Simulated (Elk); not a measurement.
Yb: single-point calculation (part 2 of 2)

Yb (1 atom in the cell); DFT, TB-mBJ exchange potential with LDA correlation, all-electron APW+lo, Dirac cores, scalar-relativistic bands, no spin polarisation (Elk 11.2.3 (patched build)); R·Gmax 8, 11×11×11 k-mesh. The structure derives from a Materials Project entry. The run did not end well. It belongs to a series of runs on one base structure; here: TB-mBJ exchange potential.

INFO.OUT, continued:
```
Energies :
 Fermi                       :     0.25598957856499E-01
 sum of occupied eigenvalues :     -8870.3077750317
 electron kinetic            :      15636.968878148
 core electron kinetic       :      15432.452589554
 Coulomb                     :     -29394.366797175
 Coulomb potential           :     -24343.000593924
 nuclear-nuclear             :     -1096.5014704406
 electron-nuclear            :     -32274.185799327
 Hartree                     :      3976.3204725924
 Madelung                    :     -17222.866500213
 xc potential                :     -164.27605925631
 exchange                    :      0.0000000000000
 correlation                 :      0.0000000000000
 electron entropic           :    -0.18703444812657E-01
 total energy                :     -13757.416622471

Density of states at Fermi energy :    631.3192451
 (states/Hartree/unit cell)

Estimated indirect band gap :   0.4394796989E-02
 from k-point 30 to k-point 51
Estimated direct band gap   :   0.5777839692E-02
 at k-point 30

Charges :
 core                        :    46.00000000
 valence                     :    24.00000000
 interstitial                :    3.310440489
 muffin-tins (core leakage)
  species : 1 (Yb)
   atom 1                    :    66.68955951     ( -0.2041016032E-06)
 total in muffin-tins        :    66.68955951
 total calculated charge     :    70.00144193
 total charge                :    70.00000000
 error                       :   0.1441926929E-02

Tran-Blaha '09 constant c :    1.080884422

┌─────────────────┐
│ Loop number : 2 │
└─────────────────┘

Energies :
 Fermi                       :     0.14166883096456
 sum of occupied eigenvalues :     -8872.0271476307
 electron kinetic            :      15780.441611256
 core electron kinetic       :      15598.432769175
 Coulomb                     :     -29344.025607824
 Coulomb potential           :     -24398.070273469
 nuclear-nuclear             :     -1096.5014704406
 electron-nuclear            :     -32117.931000376
 Hartree                     :      3870.4068629927
 Madelung                    :     -17144.990471090
 xc potential                :     -254.39848541825
 exchange                    :      0.0000000000000
 correlation                 :      0.0000000000000
 electron entropic           :    -0.57503212614378E-03
 total energy                :     -13563.584571600

Density of states at Fermi energy :    18.28705550
 (states/Hartree/unit cell)

Estimated indirect band gap :   0.4509839318E-02
 from k-point 18 to k-point 42
Estimated direct band gap   :   0.1494332594E-01
 at k-point 18

Charges :
 core                        :    46.00000000
 valence                     :    24.00000000
 interstitial                :    4.521579024
 muffin-tins (core leakage)
  species : 1 (Yb)
   atom 1                    :    65.47842098     ( -0.2131173034E-06)
 total in muffin-tins        :    65.47842098
 total calculated charge     :    70.00013319
 total charge                :    70.00000000
 error                       :   0.1331858965E-03

Tran-Blaha '09 constant c :    1.010273590

RMS change in Kohn-Sham potential (target) :    26779.30823     (  0.1000000000E-05)
Absolute change in total energy (target)   :    193.8320509     (  0.1000000000E-02)

[... loops left out ...]

┌───────────────────┐
│ Loop number : 149 │
└───────────────────┘

Energies :
 Fermi                       :     0.51001792190811
 sum of occupied eigenvalues :     -9073.9138610778
 electron kinetic            :      15560.584892427
 core electron kinetic       :      15366.669806805
 Coulomb                     :     -29268.526851537
 Coulomb potential           :     -24260.045596516
 nuclear-nuclear             :     -1096.5014704406
 electron-nuclear            :     -32104.200496132
 Hartree                     :      3932.1751150361
 Madelung                    :     -17138.504053279
 xc potential                :     -374.45315698887
 exchange                    :      0.0000000000000
 correlation                 :      0.0000000000000
 electron entropic           :    -0.15598710672524E-02
 total energy                :     -13707.943518981

Density of states at Fermi energy :    53.38211986
 (states/Hartree/unit cell)

Estimated indirect band gap :   0.9433542526E-03
 from k-point 19 to k-point 26
Estimated direct band gap   :   0.8241661480E-02
 at k-point 33

Charges :
 core                        :    46.00000000
 valence                     :    24.00000000
 interstitial                :    3.196774045
 muffin-tins (core leakage)
  species : 1 (Yb)
   atom 1                    :    66.80322595     ( -0.3678592222E-06)
 total in muffin-tins        :    66.80322595
 total calculated charge     :    69.99968287
 total charge                :    70.00000000
 error                       :   0.3171311108E-03

Tran-Blaha '09 constant c :    1.160894565

RMS change in Kohn-Sham potential (target) :   0.3989157823E-01 (  0.1000000000E-05)
Absolute change in total energy (target)   :   0.5093170330E-10 (  0.1000000000E-02)

┌───────────────────┐
│ Loop number : 150 │
└───────────────────┘

Reached self-consistent loops maximum

Energies :
 Fermi                       :     0.51001792190772
 sum of occupied eigenvalues :     -9073.9138610777
 electron kinetic            :      15560.584892427
 core electron kinetic       :      15366.669806805
 Coulomb                     :     -29268.526851535
 Coulomb potential           :     -24260.045596515
 nuclear-nuclear             :     -1096.5014704406
 electron-nuclear            :     -32104.200496130
 Hartree                     :      3932.1751150353
 Madelung                    :     -17138.504053277
 xc potential                :     -374.45315698957
 exchange                    :      0.0000000000000
 correlation                 :      0.0000000000000
 electron entropic           :    -0.15598710672511E-02
 total energy                :     -13707.943518979

Density of states at Fermi energy :    53.38211986
 (states/Hartree/unit cell)

Estimated indirect band gap :   0.9433542526E-03
 from k-point 19 to k-point 26
Estimated direct band gap   :   0.8241661481E-02
 at k-point 33

Charges :
 core                        :    46.00000000
 valence                     :    24.00000000
 interstitial                :    3.196774045
 muffin-tins (core leakage)
  species : 1 (Yb)
   atom 1                    :    66.80322595     ( -0.3678584335E-06)
 total in muffin-tins        :    66.80322595
 total calculated charge     :    69.99968287
 total charge                :    70.00000000
 error                       :   0.3171311121E-03

Tran-Blaha '09 constant c :    1.160894565

┌──────────────────────────────┐
│ Self-consistent loop stopped │
└──────────────────────────────┘

Warning : deep shells out of the core aren't found, electrons there and wanted :   0.00000       2.00000

Wrote STATE.OUT
```

File LINENGY.OUT:
```
Species : 1 (Yb), atom : 1
 APW functions :
  l = 0, energy derivative = 0 :   0.1500000000
  l = 1, energy derivative = 0 :   0.1500000000
  l = 2, energy derivative = 0 :   0.1500000000
  l = 3, energy derivative = 0 :   0.1500000000
  l = 4, energy derivative = 0 :   0.1500000000
  l = 5, energy derivative = 0 :   0.1500000000
  l = 6, energy derivative = 0 :   0.1500000000
  l = 7, energy derivative = 0 :   0.1500000000
  l = 8, energy derivative = 0 :   0.1500000000
  l = 9, energy derivative = 0 :   0.1500000000
  l = 10, energy derivative = 0 :   0.1500000000
 local-orbital functions :
  l.o. = 1, l = 0, energy derivative = 0 :   0.1500000000
  l.o. = 1, l = 0, energy derivative = 1 :   0.1500000000
  l.o. = 2, l = 1, energy derivative = 0 :   0.1500000000
  l.o. = 2, l = 1, energy derivative = 1 :   0.1500000000
  l.o. = 3, l = 2, energy derivative = 0 :   0.1500000000
  l.o. = 3, l = 2, energy derivative = 1 :   0.1500000000
  l.o. = 4, l = 3, energy derivative = 0 :   0.1500000000
  l.o. = 4, l = 3, energy derivative = 1 :   0.1500000000
  l.o. = 5, l = 3, energy derivative = 0 :   0.1500000000
  l.o. = 5, l = 3, energy derivative = 0 :   0.1747076742
  l.o. = 6, l = 0, energy derivative = 0 :   0.1500000000
  l.o. = 6, l = 0, energy derivative = 0 :  -0.3610016668
  l.o. = 7, l = 1, energy derivative = 0 :   0.1500000000
  l.o. = 7, l = 1, energy derivative = 0 :   0.2210444780
  l.o. = 8, l = 3, energy derivative = 0 :   0.1500000000
  l.o. = 8, l = 3, energy derivative = 1 :   0.1500000000
  l.o. = 8, l = 3, energy derivative = 2 :   0.1500000000
```

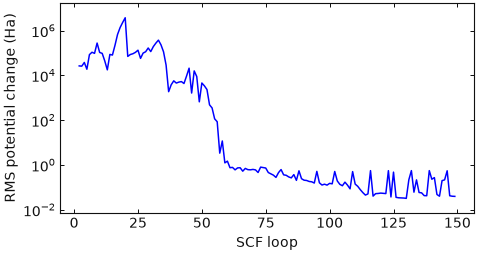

Figure 1. Convergence of the self-consistent field: RMS potential change against the SCF loop. The residual wanders between about 0.04 and 0.6 in the later steps with no lasting fall.

This output came from the following input.

Input (elk.in):
```
tasks
  0
  21
  10

xctype
  100 208 12

rgkmax
  8.0

gmaxvr
  16.0

lmaxapw
  10

lmaxo
  7

lmaxi
  3

nrmtscf
  2.0

nempty
  8

epspot
  1e-06

epsengy
  0.001

maxscl
  150

hmaxvr
  6.0

lradstp
  4

swidth
  0.003

tforce
  .false.

sppath
  './'

avec
  -4.06571363179 4.06571363179 4.06571363179
  4.06571363179 -4.06571363179 4.06571363179
  4.06571363179 4.06571363179 -4.06571363179

atoms
  1
  'Yb.in'
  1
  0.000000000000 0.000000000000 0.000000000000   0.000 0.000 0.000

ngridk
  11 11 11

wplot
  120 100 1
  -0.55 0.3

plot1d
  8 30
  0.0000000000 0.0000000000 0.0000000000
  0.5000000000 -0.5000000000 0.5000000000
  -0.0000000000 0.0000000000 0.5000000000
  0.0000000000 0.0000000000 0.0000000000
  0.2500000000 0.2500000000 0.2500000000
  0.5000000000 -0.5000000000 0.5000000000
  0.2500000000 0.2500000000 0.2500000000
  -0.0000000000 0.0000000000 0.5000000000
```

What the run reported:

| quantity | value |
| --- | --- |
| outcome | not converged |
| space group (tolerance 0.01 Å) | Im-3m (229) |
| energy without exchange and correlation | −13707.943519 hartree |
| Fermi energy | 0.510018 hartree |
| gap on the k-point mesh | none (states at the Fermi level) |
| hardware | 1 CPU thread, shared host |
| wall time | 5.2 min |
| peak memory | 0.08 GiB |

The run did not converge. Its last values aren't those of a finished run. The program warns: could not find 1 linearisation energies (in several loops); could not find 2 linearisation energies (in several loops); total charge density incorrect (in several loops).
